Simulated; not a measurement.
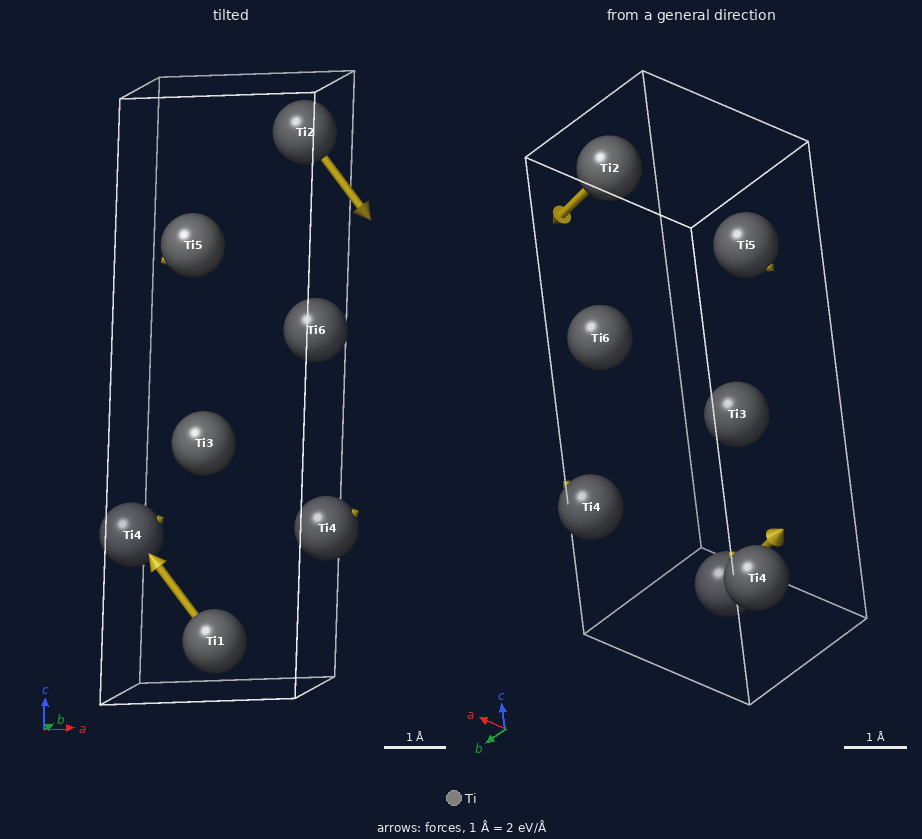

View slightly off an axis and from a general direction, drawn as a spheres-only model. The simulation cell is outlined; an atom on or near a face, edge or corner is repeated at each equivalent position. The arrows are the computed forces on the atoms.

System: Ti. Method used: unnamed code, DFT PBEsol, scalar-relativistic, plane waves, PAW. It ran with plane-wave cutoff 420 eV, a 14×14×5 sampling of the Brillouin zone, Gaussian smearing of 0.15 eV, no spin polarisation.

Question: Are the atoms in equilibrium?

Answer: No. The atoms still feel forces of up to about 2.6 eV/Å, far above a usual threshold of 0.01 to 0.03 eV/Å.

Question: Find the atom with the largest force.

Answer: Ti1 and Ti2, about 2.6 eV/Å.

The structure comes from a measured structure from the Crystallography Open Database. The cell was then strained or its atoms displaced on purpose. It was the input of a calculation with the program.

Cost: the PBEsol single point behind this (6 atoms in its input) took 33 s of wall time on 2 threads of Intel Xeon 6975P-C (Granite Rapids), with a peak memory of 1.6 GiB. The host was shared with other jobs. The program was a development build.
